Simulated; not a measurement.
GW calculation of F (part 2 of 3)

F (C2/c, 4 atoms in the cell); G0W0 on r2SCAN, plane waves, PAW, no spin polarisation; cutoff 500 eV, 8×8×4 k-mesh, fixed occupations. The structure derives from a Materials Project entry. The geometry comes from this level: r2scan-rvv10. It belongs to a series of runs on one base structure; here: k mesh.

Geometry of the input (Å; fractional positions):
```
2.4591  -1.6305  0.1027
2.4591  1.6305  0.1027
-0.2949  0.0000  6.4767
F  0.5963  0.9036  0.5966
F  0.0964  0.4037  0.9034
F  0.4037  0.0964  0.4034
F  0.9036  0.5963  0.0966
```

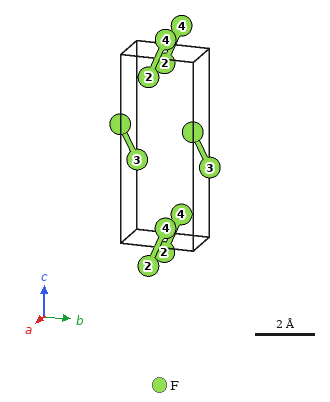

Fig. 1: The structure (ball-and-stick view of the cell of the calculation, seen slightly off an axis; atoms are numbered from 1 in the order of the input).

## The program's output, continued
```
--- G₀W₀: contour deformation, 6 samples at zero and on the imaginary axis and 2 off it, 256 q-points, 84 empty bands' worth ---
  eigenvalues of the whole cell's RPA ε∞ on this k-mesh (on a slab, of 1 + 4πα/V) = 1.5033, 1.6829, 2.2496; static W/v taken at q = 0 is 0.563908
  gw.qp_kpoints: band_edges: 78 of 78 stored k-points solved, in 1 pass; an edge of the gap read off the rows below is read off those points alone
  `?` marks the rows in doubt; gw_qp.tsv's column doubts and the gw_qp event give each row's grounds
    ik  band        ε_KS         Σx   Σc(E_QP)       V_xc       Z   E_QP_lin       E_QP  E_QP is
     0    13     -2.9158   -34.3049     5.7274   -26.2898  0.7962    -5.3526    -5.2034  root ?
     0    14     -2.8947   -34.2786     5.7217   -26.2540  0.7970    -5.3470    -5.1976  root ?
     0    15      0.9481   -16.5377    -3.8219   -23.8504  0.8167     4.9576     4.4389  root ?
     0    16      2.0559   -17.6687    -4.8548   -25.9409  0.7849     6.4169     5.4733  root ?
     1    13     -2.9128   -34.3011     5.7268   -26.2843  0.7963    -5.3520    -5.2027  root ?
     1    14     -2.8978   -34.2826     5.7227   -26.2591  0.7969    -5.3479    -5.1985  root ?
     1    15      1.0987   -16.6472    -3.9399   -24.0516  0.8136     5.1401     4.5632  root ?
     1    16      1.8760   -17.4075    -4.6285   -25.4766  0.7918     6.1620     5.3166  root ?
     2    13     -2.9053   -34.2919     5.7249   -26.2716  0.7966    -5.3501    -5.2007  root ?
     2    14     -2.9053   -34.2919     5.7249   -26.2716  0.7966    -5.3501    -5.2007  root ?
     2    15      1.4732   -16.9568    -3.0657   -24.6416  0.8044     5.6165     6.0923  root ?
     2    16      1.4732   -16.9568    -3.0657   -24.6416  0.8044     5.6165     6.0923  root ?
     3    13     -2.9525   -34.2157     5.7232   -26.2031  0.7959    -5.3933    -5.2419  root ?
     3    14     -2.9363   -34.1991     5.7238   -26.1705  0.7966    -5.3934    -5.2411  root ?
     3    15      1.0016   -16.6234    -3.8419   -23.9484  0.8156     5.0174     4.4848  root ?
     3    16      2.0268   -17.6625    -4.8111   -25.9002  0.7860     6.3801     5.4534  root ?
     4    13     -2.9509   -34.2165     5.7253   -26.1993  0.7960    -5.3945    -5.2427  root ?
     4    14     -2.9373   -34.2060     5.7243   -26.1792  0.7965    -5.3919    -5.2398  root ?
     4    15      1.1434   -16.7351    -3.9664   -24.1609  0.8125     5.1971     4.6028  root ?
     4    16      1.8652   -17.4516    -4.6146   -25.5133  0.7920     6.1554     5.3123  root ?
     5    13     -2.9441   -34.2146     5.7257   -26.1915  0.7962    -5.3934    -5.2414  root ?
     5    14     -2.9417   -34.2186     5.7255   -26.1959  0.7963    -5.3906    -5.2388  root ?
     5    15      1.4944   -17.0461    -3.0647   -24.7534  0.8036     5.6538     6.1371  root ?
     5    16      1.4949   -17.0476    -3.0650   -24.7558  0.8036     5.6547     6.1381  root ?
     6    13     -2.9508   -34.2147     5.7254   -26.1968  0.7960    -5.3952    -5.2433  root ?
     6    14     -2.9366   -34.2086     5.7236   -26.1834  0.7965    -5.3900    -5.2382  root ?
     6    15      1.1436   -16.7362    -3.9669   -24.1625  0.8125     5.1976     4.6031  root ?
     6    16      1.8650   -17.4509    -4.6141   -25.5121  0.7920     6.1550     5.3121  root ?
     7    13     -3.0147   -34.0550     5.7252   -26.0261  0.7955    -5.4757    -5.3182  root ?
     7    14     -2.9695   -34.1289     5.6942   -26.1548  0.7960    -5.3984    -5.2493  root ?
     7    15      1.1655   -16.9451    -3.9285   -24.3331  0.8118     5.2175     4.6250  root ?
     7    16      1.9417   -17.6483    -4.6896   -25.7826  0.7891     6.2696     5.3863  root ?
     8    13     -3.0070   -34.0807     5.7235   -26.0586  0.7955    -5.4616    -5.3055  root ?
     8    14     -2.9758   -34.1253     5.7003   -26.1414  0.7960    -5.4095    -5.2594  root ?
     8    15      1.2708   -16.9920    -4.0619   -24.4960  0.8091     5.3680     4.7129  root ?
     8    16      1.8208   -17.5032    -4.5571   -25.5258  0.7932     6.1104     5.2862  root ?
     9    13     -2.9941   -34.1094     5.7159   -26.1024  0.7957    -5.4385    -5.2851  root ?
     9    14     -2.9883   -34.1183     5.7153   -26.1119  0.7957    -5.4324    -5.2794  root ?
     9    15      1.5376   -17.2000    -3.0741   -24.9638  0.8019     5.7337     6.2275  root ?
     9    16      1.5388   -17.2022    -3.0747   -24.9674  0.8018     5.7354     6.2293  root ?
    10    13     -3.0125   -34.0729     5.7238   -26.0512  0.7954    -5.4668    -5.3104  root ?
    10    14     -2.9708   -34.1339     5.7009   -26.1484  0.7960    -5.4053    -5.2553  root ?
    10    15      1.2710   -16.9925    -4.0626   -24.4972  0.8091     5.3685     4.7130  root ?
    10    16      1.8206   -17.5024    -4.5566   -25.5245  0.7932     6.1101     5.2861  root ?
    11    13     -3.0159   -34.0473     5.7077   -26.0543  0.7952    -5.4552    -5.3012  root ?
    11    14     -2.9678   -34.0873     5.6797   -26.1347  0.7960    -5.3883    -5.2406  root ?
    11    15      1.3954   -17.3228    -3.0058   -24.8641  0.8058     5.5209     5.9309  root ?
    11    16      1.8050   -17.6241    -4.4947   -25.5909  0.7937     6.0855     5.2771  root ?
    12    13     -2.9950   -34.0862     5.7022   -26.1022  0.7955    -5.4285    -5.2768  root ?
    12    14     -2.9575   -34.1233     5.6809   -26.1683  0.7962    -5.3784    -5.2315  root ?
    12    15      1.4393   -17.2586    -3.0180   -24.9007  0.8044     5.6025     6.0634  root ?
    12    16      1.7315   -17.4944    -4.4454   -25.4283  0.7959     6.0010     5.2200  root ?
    13    13     -2.9617   -34.1456     5.6906   -26.1774  0.7961    -5.3870    -5.2392  root ?
    13    14     -2.9569   -34.1532     5.6904   -26.1851  0.7961    -5.3823    -5.2347  root ?
    13    15      1.5697   -17.2775    -3.0920   -25.0990  0.8006     5.7992     6.2992  root ?
    13    16      1.5715   -17.2801    -3.0930   -25.1033  0.8006     5.8015     6.3017  root ?
    14    13     -2.9996   -34.0759     5.7015   -26.0933  0.7955    -5.4324    -5.2806  root ?
    14    14     -2.9536   -34.1331     5.6820   -26.1764  0.7962    -5.3752    -5.2284  root ?
    14    15      1.4394   -17.2593    -3.0182   -24.9016  0.8044     5.6026     6.0635  root ?
    14    16      1.7313   -17.4933    -4.4451   -25.4269  0.7959     6.0008     5.2199  root ?
    15    13     -2.9873   -34.0569     5.6865   -26.0960  0.7956    -5.4115    -5.2617  root ?
    15    14     -2.9814   -34.0677     5.6863   -26.1066  0.7957    -5.4055    -5.2560  root ?
    15    15      1.6194   -17.5437    -3.0372   -25.2974  0.7994     5.8287     6.3359  root ?
    15    16      1.6213   -17.5457    -3.0384   -25.3013  0.7993     5.8312     6.3385  root ?
    16    13     -2.9648   -34.1079     5.6833   -26.1508  0.7960    -5.3862    -5.2385  root ?
    16    14     -2.9596   -34.1170     5.6832   -26.1598  0.7960    -5.3810    -5.2336  root ?
    16    15      1.5998   -17.4194    -3.0677   -25.2179  0.7998     5.8254     6.3306  root ?
    16    16      1.6018   -17.4218    -3.0690   -25.2222  0.7997     5.8279     6.3333  root ?
    17    13     -2.9386   -34.1780     5.6828   -26.2206  0.7964    -5.3588    -5.2132  root ?
    17    14     -2.9342   -34.1851     5.6825   -26.2278  0.7964    -5.3544    -5.2090  root ?
    17    15      1.5800   -17.2908    -3.1008   -25.1364  0.8002     5.8227     6.3248  root ?
    17    16      1.5821   -17.2935    -3.1021   -25.1411  0.8002     5.8252     6.3275  root ?
    18    13     -3.0525   -33.9760     5.7183   -25.9676  0.7948    -5.5013    -5.3426  root ?
    18    14     -2.9242   -34.2324     5.7237   -26.2042  0.7968    -5.3795    -5.2287  root ?
    18    15      1.0124   -16.7005    -3.8669   -24.0595  0.8149     5.0510     4.5045  root ?
    18    16      2.0368   -17.6486    -4.8294   -25.9017  0.7856     6.3936     5.4604  root ?
    19    13     -3.0253   -34.0518     5.7232   -26.0356  0.7952    -5.4752    -5.3182  root ?
    19    14     -2.9342   -34.2218     5.7238   -26.1964  0.7966    -5.3867    -5.2357  root ?
    19    15      1.1527   -16.7923    -3.9865   -24.2428  0.8119     5.2228     4.6167  root ?
    19    16      1.8733   -17.4390    -4.6290   -25.5131  0.7917     6.1667     5.3184  root ?
    20    13     -2.9731   -34.1624     5.7257   -26.1395  0.7960    -5.4237    -5.2703  root ?
    20    14     -2.9712   -34.1654     5.7257   -26.1424  0.7960    -5.4216    -5.2684  root ?
    20    15      1.5013   -17.0586    -3.0690   -24.7788  0.8033     5.6674     6.1525  root ?
    20    16      1.5020   -17.0614    -3.0696   -24.7831  0.8033     5.6687     6.1541  root ?
    21    13     -3.0234   -34.0550     5.7231   -26.0389  0.7952    -5.4731    -5.3163  root ?
    21    14     -2.9348   -34.2207     5.7234   -26.1960  0.7966    -5.3870    -5.2360  root ?
    21    15      1.1533   -16.7947    -3.9877   -24.2463  0.8119     5.2240     4.6172  root ?
    21    16      1.8729   -17.4374    -4.6281   -25.5107  0.7917     6.1660     5.3181  root ?
    22    13     -3.0451   -33.9651     5.6803   -26.0058  0.7955    -5.4756    -5.3241  root ?
    22    14     -2.9745   -34.1448     5.7261   -26.1121  0.7963    -5.4350    -5.2810  root ?
    22    15      1.1121   -16.8779    -3.9389   -24.3020  0.8125     5.1853     4.5973  root ?
    22    16      1.9907   -17.6260    -4.7669   -25.8260  0.7873     6.3351     5.4239  root ?
    23    13     -3.0834   -33.9137     5.7063   -25.9183  0.7947    -5.5312    -5.3725  root ?
    23    14     -2.9832   -34.1369     5.7227   -26.1143  0.7961    -5.4362    -5.2830  root ?
    23    15      1.2340   -16.9524    -4.0593   -24.4696  0.8097     5.3406     4.6920  root ?
    23    16      1.8541   -17.4762    -4.6058   -25.5371  0.7921     6.1516     5.3093  root ?
    24    13     -3.0399   -34.0424     5.7263   -26.0200  0.7952    -5.4931    -5.3359  root ?
    24    14     -3.0359   -34.0483     5.7261   -26.0260  0.7952    -5.4890    -5.3320  root ?
    24    15      1.5364   -17.1770    -3.0778   -24.9427  0.8019     5.7311     6.2243  root ?
    24    16      1.5374   -17.1796    -3.0786   -24.9469  0.8019     5.7327     6.2261  root ?
    25    13     -3.0851   -33.9133     5.7088   -25.9145  0.7946    -5.5344    -5.3752  root ?
    25    14     -2.9835   -34.1355     5.7216   -26.1145  0.7961    -5.4359    -5.2828  root ?
    25    15      1.2344   -16.9540    -4.0605   -24.4724  0.8097     5.3415     4.6923  root ?
    25    16      1.8538   -17.4748    -4.6048   -25.5348  0.7922     6.1509     5.3090  root ?
    26    13     -3.0178   -33.9838     5.6710   -26.0417  0.7957    -5.4379    -5.2889  root ?
    26    14     -3.0072   -34.1046     5.7249   -26.0796  0.7957    -5.4625    -5.3073  root ?
    26    15      1.2838   -17.1444    -4.0761   -24.6766  0.8083     5.4089     4.7400  root ?
    26    16      1.8914   -17.6051    -4.6214   -25.6794  0.7908     6.2018     5.3443  root ?
    27    13     -3.0589   -33.9557     5.7022   -25.9676  0.7949    -5.5011    -5.3448  root ?
    27    14     -2.9934   -34.1124     5.7042   -26.1229  0.7959    -5.4292    -5.2787  root ?
    27    15      1.3640   -17.1551    -3.0936   -24.7781  0.8062     5.5219     5.8935  root ?
    27    16      1.7952   -17.4959    -4.5251   -25.4954  0.7939     6.0820     5.2695  root ?
    28    13     -3.0378   -34.0367     5.7094   -26.0431  0.7951    -5.4760    -5.3219  root ?
    28    14     -3.0351   -34.0403     5.7096   -26.0461  0.7951    -5.4739    -5.3198  root ?
    28    15      1.5710   -17.2769    -3.0918   -25.0945  0.8006     5.7973     6.2969  root ?
    28    16      1.5726   -17.2793    -3.0928   -25.0987  0.8005     5.7994     6.2991  root ?
    29    13     -3.0634   -33.9516     5.7042   -25.9612  0.7948    -5.5064    -5.3496  root ?
    29    14     -2.9919   -34.1128     5.7029   -26.1248  0.7959    -5.4273    -5.2769  root ?
    29    15      1.3643   -17.1560    -3.0924   -24.7798  0.8062     5.5224     5.8956  root ?
    29    16      1.7949   -17.4948    -4.5245   -25.4937  0.7939     6.0816     5.2693  root ?
    30    13     -3.0236   -33.9189     5.6595   -25.9950  0.7955    -5.4369    -5.2879  root ?
    30    14     -2.9954   -34.1268     5.7162   -26.1205  0.7957    -5.4380    -5.2853  root ?
    30    15      1.4902   -17.4110    -3.0242   -25.0945  0.8028     5.6787     6.1496  root ?
    30    16      1.7427   -17.5816    -4.4008   -25.4608  0.7958     5.9922     5.2211  root ?
    31    13     -3.0282   -33.9818     5.6850   -26.0205  0.7953    -5.4567    -5.3045  root ?
    31    14     -2.9808   -34.1112     5.6919   -26.1408  0.7960    -5.4077    -5.2591  root ?
    31    15      1.5112   -17.3312    -3.0574   -25.0812  0.8021     5.7226     6.2038  root ?
    31    16      1.6917   -17.4707    -3.1062   -25.3516  0.7971     5.9434     6.4664  root ?
    32    13     -2.9970   -34.0795     5.6882   -26.1144  0.7957    -5.4233    -5.2738  root ?
    32    14     -2.9948   -34.0821     5.6878   -26.1172  0.7957    -5.4213    -5.2719  root ?
    32    15      1.5855   -17.3033    -3.1024   -25.1525  0.8000     5.8298     6.3323  root ?
    32    16      1.5872   -17.3057    -3.1035   -25.1566  0.8000     5.8321     6.3347  root ?
    33    13     -3.0319   -33.9778     5.6861   -26.0154  0.7952    -5.4605    -5.3081  root ?
    33    14     -2.9790   -34.1120     5.6908   -26.1428  0.7960    -5.4057    -5.2572  root ?
    33    15      1.5114   -17.3325    -3.0575   -25.0827  0.8021     5.7228     6.2041  root ?
    33    16      1.6916   -17.4695    -3.1060   -25.3503  0.7971     5.9432     6.4663  root ?
    34    13     -3.0616   -33.8508     5.6665   -25.9187  0.7949    -5.4796    -5.3272  root ?
    34    14     -2.9818   -34.1320     5.7072   -26.1396  0.7959    -5.4177    -5.2669  root ?
    34    15      1.5467   -17.4840    -2.9842   -25.1281  0.8017     5.7111     6.2066  root ?
    34    16      1.6867   -17.5800    -3.0915   -25.4385  0.7972     5.9368     6.4538  root ?
    35    13     -3.0260   -33.9552     5.6680   -26.0178  0.7954    -5.4453    -5.2953  root ?
    35    14     -2.9879   -34.0938     5.6965   -26.1161  0.7958    -5.4193    -5.2690  root ?
    35    15      1.5484   -17.3766    -3.0306   -25.0975  0.8015     5.7419     6.2387  root ?
    35    16      1.6480   -17.4484    -3.1049   -25.3193  0.7982     5.9016     6.4141  root ?
    36    13     -2.9897   -34.0677     5.6768   -26.1156  0.7959    -5.4133    -5.2650  root ?
    36    14     -2.9870   -34.0715     5.6765   -26.1195  0.7960    -5.4107    -5.2625  root ?
    36    15      1.5787   -17.2882    -3.0995   -25.1300  0.8003     5.8192     6.3210  root ?
    36    16      1.5801   -17.2901    -3.1004   -25.1333  0.8002     5.8210     6.3229  root ?
    37    13     -3.0276   -33.9543     5.6687   -26.0159  0.7954    -5.4473    -5.2971  root ?
    37    14     -2.9874   -34.0924     5.6955   -26.1161  0.7958    -5.4183    -5.2682  root ?
    37    15      1.5483   -17.3762    -3.0304   -25.0968  0.8015     5.7418     6.2386  root ?
    37    16      1.6481   -17.4492    -3.1050   -25.3204  0.7982     5.9018     6.4142  root ?
    38    13     -3.1112   -33.8358     5.7029   -25.8497  0.7941    -5.5543    -5.3944  root ?
    38    14     -2.9734   -34.1724     5.7164   -26.1676  0.7960    -5.4128    -5.2617  root ?
    38    15      1.3162   -17.2035    -4.0144   -24.6391  0.8082     5.3913     4.7374  root ?
    38    16      1.8473   -17.6493    -4.5605   -25.6755  0.7922     6.1479     5.3130  root ?
    39    13     -3.0672   -33.9311     5.6905   -25.9609  0.7949    -5.5015    -5.3467  root ?
    39    14     -2.9902   -34.1154     5.7084   -26.1198  0.7958    -5.4291    -5.2773  root ?
    39    15      1.3794   -17.1657    -3.0503   -24.7258  0.8064     5.5030     5.8891  root ?
    39    16      1.7575   -17.5054    -4.4829   -25.4727  0.7951     6.0371     5.2418  root ?
    40    13     -3.0240   -34.0199     5.6919   -26.0459  0.7955    -5.4583    -5.3060  root ?
    40    14     -3.0202   -34.0258     5.6917   -26.0516  0.7955    -5.4548    -5.3026  root ?
    40    15      1.5549   -17.2448    -3.0831   -25.0408  0.8012     5.7701     6.2677  root ?
    40    16      1.5556   -17.2459    -3.0836   -25.0426  0.8012     5.7710     6.2687  root ?
    41    13     -3.0678   -33.9293     5.6901   -25.9597  0.7949    -5.5020    -5.3472  root ?
    41    14     -2.9907   -34.1146     5.7086   -26.1189  0.7958    -5.4296    -5.2778  root ?
    41    15      1.3793   -17.1657    -3.0503   -24.7256  0.8064     5.5030     5.8889  root ?
    41    16      1.7576   -17.5058    -4.4831   -25.4732  0.7951     6.0373     5.2418  root ?
    42    13     -3.0329   -34.0105     5.7308   -25.9706  0.7954    -5.5018    -5.3420  root ?
```

The run behind this (4 atoms in its input) needed 7.8 min (wall time) on 2 threads of Arm Neoverse V1, with a peak memory of 0.66 GiB. Launch command: `dft run input.yaml --threads 2 --pin off --max-ram 3686MiB --backend cpu --events-out ev --progress --plain --runs-dir out`. The host was shared, and the program was a development build.
